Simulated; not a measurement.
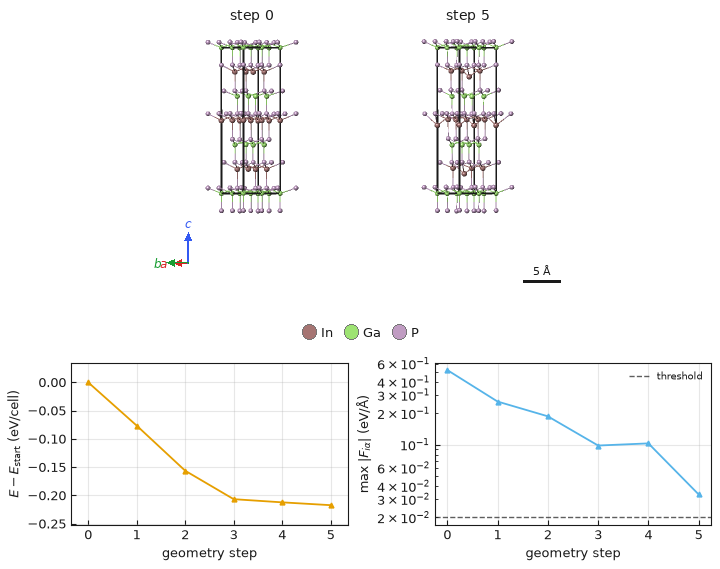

First and last geometry of a relaxation of a defect cell of composition In$_{4}$Ga$_{4}$P$_{7}$, with the history of the run. A ball-and-stick model of the conventional cell (3 times the calculation's cell) (origin shifted), seen from a free direction. Lengths and directions refer to the drawn axes.

Case: P vacancy, atoms relaxed.

These are results of DFT PBE, scalar-relativistic, plane waves, PAW, not measurements. (plane-wave cutoff 420 eV; k-point mesh 6 × 6 × 4; occupations gaussian; smearing width 0.05 eV; no spin polarisation; atoms relaxed in a fixed cell; force threshold 0.02 eV/Å; at most 50 steps)

Question: Read the history and describe the run.

Answer: The run was cut off at its time limit before it had confirmed the relaxation, so the last structure need not be the relaxed one. The atom that moves furthest is an In atom (0.64 Å along −c). By element the largest moves are In 0.64 Å, Ga 0.20 Å, P 0.16 Å. The cell stays as it was. Among the contacts that change: In–P 2.526 → 2.698 Å, Ga–P 2.454 → 2.417 Å, In–P 2.576 → 2.614 Å, Ga–P 2.378 → 2.355 Å. Bond angles that change, for instance: P–In–P 106.7° → 89.3°, In–P–Ga 112.1° → 124.5°, Ga–P–Ga 111.3° → 100.1°. Over 5 geometry steps the energy falls by 0.217 eV per cell of the calculation. The largest force component goes from 0.52 to 0.033 eV/Å.

Limits of the set-up: the periodic images lie only 8.1 Å apart, so the values are limited by the cell's size.

Time and hardware: the PBE relaxation behind this (15 atoms in its input) was stopped at its time limit after 5.5 min of wall time on 4 threads of Intel Xeon Platinum 8375C (Ice Lake), with a peak memory of 1.7 GiB. The command was `dft run input.yaml --threads 4 --pin off --max-ram 9216MiB --backend cpu --events-out ev --progress --plain --runs-dir out`. The host was shared, so the time is rough. The program was a development build.
